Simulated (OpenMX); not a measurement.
# Ru (P6_3/mmc) in OpenMX: further runs

The runs below take Ru through single point, with PBE.

All numbers are computed with OpenMX 3.8.5; they aren't measurements. Logs are shortened: lines on timing, memory, paths and dates and some standing lists are left out, and cuts for length are marked.

### Step 1. The structure

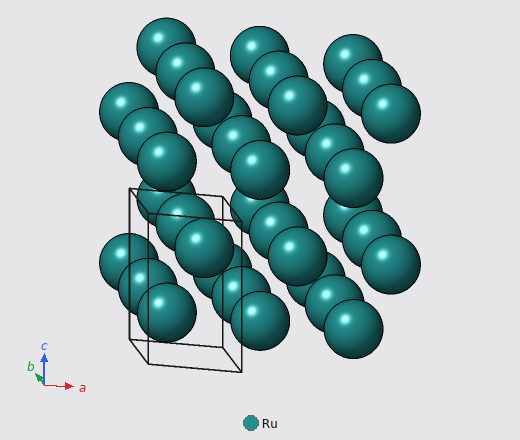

The structure, seen slightly off an axis (ruthenium teal).

### Step 2. Single point, PBE (atom 1 moved by [-0.0267, 0.0, -0.0423] A)

Input file Ru.dat:

```
System.CurrrentDirectory             ./
System.Name                          Ru
DATA.PATH                            ./DFT_DATA13
level.of.stdout                      1
level.of.fileout                     0
Species.Number                       1
<Definition.of.Atomic.Species
  Ru  Ru7.0-s3p2d1           Ru_PBE13
Definition.of.Atomic.Species>

Atoms.Number                         2
Atoms.SpeciesAndCoordinates.Unit     FRAC
<Atoms.SpeciesAndCoordinates
    1  Ru    0.6567953440    0.3333333333    0.7401286773   7.000  7.000
    2  Ru    0.3333333333    0.6666666667    0.2500000000   7.000  7.000
Atoms.SpeciesAndCoordinates>

Atoms.UnitVectors.Unit               Ang
<Atoms.UnitVectors
     2.7058000000    0.0000000000    0.0000000000
    -1.3529000000    2.3432915376    0.0000000000
     0.0000000000    0.0000000000    4.2819000000
Atoms.UnitVectors>

scf.XcType                           GGA-PBE
scf.SpinPolarization                 off
scf.ElectronicTemperature            580.226
scf.energycutoff                     560.0
scf.maxIter                          100
scf.EigenvalueSolver                 band
scf.Kgrid                            9 9 5
scf.Mixing.Type                      rmm-diisk
scf.Init.Mixing.Weight               0.05
scf.Min.Mixing.Weight                0.001
scf.Max.Mixing.Weight                0.3
scf.Mixing.History                   25
scf.Mixing.StartPulay                8
scf.criterion                        1.0e-8
MD.Type                              nomd
scf.fixed.grid                       0.000000000000 0.000000000000 0.000000000000
```

Potentials or basis: OpenMX 2013 PBE set, Ru7.0-s3p2d1, grid cutoff 560 Ry.

Started as:

```
$ openmx Ru.dat -nt 1 > Ru.std
```

Ru.out:

```text
Required cutoff energy (Ryd) for 3D-grids = 560.0000
      Used cutoff energy (Ryd) for 3D-grids = 515.4059, 515.4059, 542.6647
  Num. of grids of a-, b-, and c-axes = 32, 32, 60

  Num.Grid1.    32
  Num.Grid2.    32
  Num.Grid3.    60

  Cell_Volume =    183.212476192105 (Bohr^3)
  GridVol     =      0.002981973896 (Bohr^3)
  Cell vectors (bohr) of the grid cell (gtv)
    gtv_a =  0.159788143122,  0.000000000000,  0.000000000000
    gtv_b = -0.079894071561,  0.138380591169,  0.000000000000
    gtv_c =  0.000000000000,  0.000000000000,  0.134860295175
    |gtv_a| =  0.159788143122
    |gtv_b| =  0.159788143124
    |gtv_c| =  0.134860295175

***********************************************************

***********************************************************
                  SCF history at MD= 1
***********************************************************

   SCF=   1  NormRD=  1.000000000000  Uele= -25.177886098289
   SCF=   2  NormRD=  1.682309732668  Uele= -25.282531844777
   SCF=   3  NormRD=  1.651273770854  Uele= -25.304601686090
   SCF=   4  NormRD=  0.947224143983  Uele= -25.803147325409
   SCF=   5  NormRD=  0.543773095156  Uele= -26.085631413937
   SCF=   6  NormRD=  0.314538409725  Uele= -26.243900227777
   SCF=   7  NormRD=  0.185109808724  Uele= -26.331751163878
   SCF=   8  NormRD=  0.111913447813  Uele= -26.380228169964
   SCF=   9  NormRD=  0.016010407549  Uele= -26.441096399116
   SCF=  10  NormRD=  0.002030900419  Uele= -26.440500840016
   SCF=  11  NormRD=  0.006093696744  Uele= -26.440695567125
   SCF=  12  NormRD=  0.000187308885  Uele= -26.440785929218
   SCF=  13  NormRD=  0.000058119145  Uele= -26.440863820412
   SCF=  14  NormRD=  0.000009447368  Uele= -26.440852149534
   SCF=  15  NormRD=  0.000001730140  Uele= -26.440848056800
   SCF=  16  NormRD=  0.000000561348  Uele= -26.440847531732
   SCF=  17  NormRD=  0.000000068548  Uele= -26.440847282667
   SCF=  18  NormRD=  0.000000009156  Uele= -26.440847253422
   SCF=  19  NormRD=  0.000000002204  Uele= -26.440847250116

***********************************************************
        Total energy (Hartree) at MD = 1
***********************************************************

  Uele.        -26.440847250116

  Ukin.         59.150542396510
  UH0.       -2761.229362193006
  UH1.           0.027160714501
  Una.         -56.840519022076
  Unl.          -4.428431872417
  Uxc0.        -11.844097465984
  Uxc1.        -11.844097465984
  Ucore.      2645.143302765252
  Uhub.          0.000000000000
  Ucs.           0.000000000000
  Uzs.           0.000000000000
  Uzo.           0.000000000000
  Uef.           0.000000000000
  UvdW           0.000000000000
  Utot.       -141.865502143205

  Note:
[... 19 lines left out ...]
  (see also PRB 72, 045121(2005) for the energy contributions)

  Chemical potential (Hartree)      -0.196288383085

***********************************************************
           Eigenvalues (Hartree) of SCF KS-eq.
***********************************************************

   Chemical Potential (Hatree) =  -0.19628838308546
   Number of States            =  27.99999999999992
   Eigenvalues
              Up-spin           Down-spin

   kloop=0
   k1=  -0.44444 k2=  -0.44445 k3=  -0.40000

    1   -1.79841663064388  -1.79841663064388
    2   -1.79621210157469  -1.79621210157469
    3   -1.77738675682202  -1.77738675682202
    4   -1.77376176401200  -1.77376176401200
    5   -1.77050412848381  -1.77050412848381
    6   -1.76787739172652  -1.76787739172652
[... 14 lines left out ...]
   21    0.43011979276114   0.43011979276114
   22    0.57619617416304   0.57619617416304
   [... 6 higher levels ...]

   kloop=1
   k1=  -0.44444 k2=  -0.44445 k3=  -0.20000

    1   -1.79665012089102  -1.79665012089102
    2   -1.79134694148300  -1.79134694148300
    3   -1.78041693944702  -1.78041693944702
    4   -1.77575317337099  -1.77575317337099
    5   -1.77157504948219  -1.77157504948219
    6   -1.76836238146920  -1.76836238146920
[... 14 lines left out ...]
   21    0.33335380161822   0.33335380161822
   22    0.56930950046133   0.56930950046133
   [... 6 higher levels ...]

   [... 200 further k-points ...]

   kloop=202
   k1=   0.00000 k2=  -0.00000 k3=   0.00000

    1   -1.80026160610327  -1.80026160610327
    2   -1.76781322612775  -1.76781322612775
    3   -1.76750836264230  -1.76750836264230
    4   -1.76322371531077  -1.76322371531077
    5   -1.76265979639415  -1.76265979639415
    6   -1.76067513683348  -1.76067513683348
[... 14 lines left out ...]
   21    0.89210529238908   0.89210529238908
   22    0.90472758194308   0.90472758194308
   [... 6 higher levels ...]

***********************************************************
                   Mulliken populations
***********************************************************

  Total spin moment (muB)   0.000000000

                    Up spin      Down spin     Sum           Diff
      1   Ru      7.000005467  7.000005467  14.000010933   0.000000000
      2   Ru      6.999994533  6.999994533  13.999989067   0.000000000

 Sum of MulP: up   =    14.00000 down          =    14.00000
              total=    28.00000 ideal(neutral)=    28.00000

  Decomposed Mulliken populations

    1   Ru          Up spin      Down spin     Sum           Diff
            multiple
  s           0    0.243844258  0.243844258   0.487688516   0.000000000
   sum over m      0.243844258  0.243844258   0.487688516   0.000000000
  s           1    0.008414189  0.008414189   0.016828378   0.000000000
   sum over m      0.008414189  0.008414189   0.016828378   0.000000000
  s           2    0.002078427  0.002078427   0.004156854   0.000000000
   sum over m      0.002078427  0.002078427   0.004156854   0.000000000
   sum over m+mul  0.254336874  0.254336874   0.508673748   0.000000000
  px          0    0.997911534  0.997911534   1.995823068   0.000000000
  py          0    0.997912140  0.997912140   1.995824281   0.000000000
  pz          0    0.998053191  0.998053191   1.996106383   0.000000000
   sum over m      2.993876866  2.993876866   5.987753731   0.000000000
  px          1    0.101890118  0.101890118   0.203780235   0.000000000
  py          1    0.102187978  0.102187978   0.204375955   0.000000000
  pz          1    0.097499629  0.097499629   0.194999259   0.000000000
   sum over m      0.301577725  0.301577725   0.603155450   0.000000000
   sum over m+mul  3.295454590  3.295454590   6.590909181   0.000000000
  d3z^2-r^2   0    0.678574790  0.678574790   1.357149580   0.000000000
  dx^2-y^2    0    0.689130510  0.689130510   1.378261020   0.000000000
  dxy         0    0.689579144  0.689579144   1.379158289   0.000000000
  dxz         0    0.696413611  0.696413611   1.392827223   0.000000000
  dyz         0    0.696515946  0.696515946   1.393031893   0.000000000
   sum over m      3.450214002  3.450214002   6.900428004   0.000000000
   sum over m+mul  3.450214002  3.450214002   6.900428004   0.000000000

    2   Ru          Up spin      Down spin     Sum           Diff
            multiple
  s           0    0.243836227  0.243836227   0.487672454   0.000000000
   sum over m      0.243836227  0.243836227   0.487672454   0.000000000
  s           1    0.008412367  0.008412367   0.016824734   0.000000000
   sum over m      0.008412367  0.008412367   0.016824734   0.000000000
  s           2    0.002078576  0.002078576   0.004157151   0.000000000
   sum over m      0.002078576  0.002078576   0.004157151   0.000000000
   sum over m+mul  0.254327169  0.254327169   0.508654339   0.000000000
  px          0    0.997911564  0.997911564   1.995823128   0.000000000
  py          0    0.997912078  0.997912078   1.995824156   0.000000000
  pz          0    0.998052214  0.998052214   1.996104427   0.000000000
   sum over m      2.993875856  2.993875856   5.987751712   0.000000000
  px          1    0.101890415  0.101890415   0.203780830   0.000000000
  py          1    0.102188119  0.102188119   0.204376238   0.000000000
  pz          1    0.097499416  0.097499416   0.194998831   0.000000000
   sum over m      0.301577950  0.301577950   0.603155900   0.000000000
   sum over m+mul  3.295453806  3.295453806   6.590907612   0.000000000
  d3z^2-r^2   0    0.678575032  0.678575032   1.357150065   0.000000000
  dx^2-y^2    0    0.689130561  0.689130561   1.378261121   0.000000000
  dxy         0    0.689579312  0.689579312   1.379158623   0.000000000
  dxz         0    0.696413171  0.696413171   1.392826343   0.000000000
  dyz         0    0.696515482  0.696515482   1.393030964   0.000000000
   sum over m      3.450213558  3.450213558   6.900427116   0.000000000
   sum over m+mul  3.450213558  3.450213558   6.900427116   0.000000000

***********************************************************
       xyz-coordinates (Ang) and forces (Hartree/Bohr)
***********************************************************

<coordinates.forces
  2
    1    Ru     1.32619   0.78110   3.16916   0.003442079652  0.000167052966  0.014532721579
    2    Ru    -0.00000   1.56219   1.07048  -0.003517384607 -0.000116105047 -0.014476014438
coordinates.forces>

***********************************************************
       Fractional coordinates of the final structure
***********************************************************

     1     Ru     0.65679534400000   0.33333333330000   0.74012867730000
     2     Ru     0.33333333330000   0.66666666670000   0.25000000000000
```

Wall time 87 s (1 thread of Arm Neoverse V1, shared host); peak memory 0.8 GiB.

Results:

```yaml
Free_energy: -3860.3708 eV
Largest_force: 0.768 eV/Å
Band_gap_on_the_k_mesh: none (metal or under the smearing width)
```

Forces on the atoms (eV/Å):
```
Ru   0.177  0.009  0.747
Ru  -0.181 -0.006 -0.744
```

Caveat: the basis of atomic orbitals isn't converged, which shifts pressures, moduli and gaps.

(Part 1 of 2 ends here.)
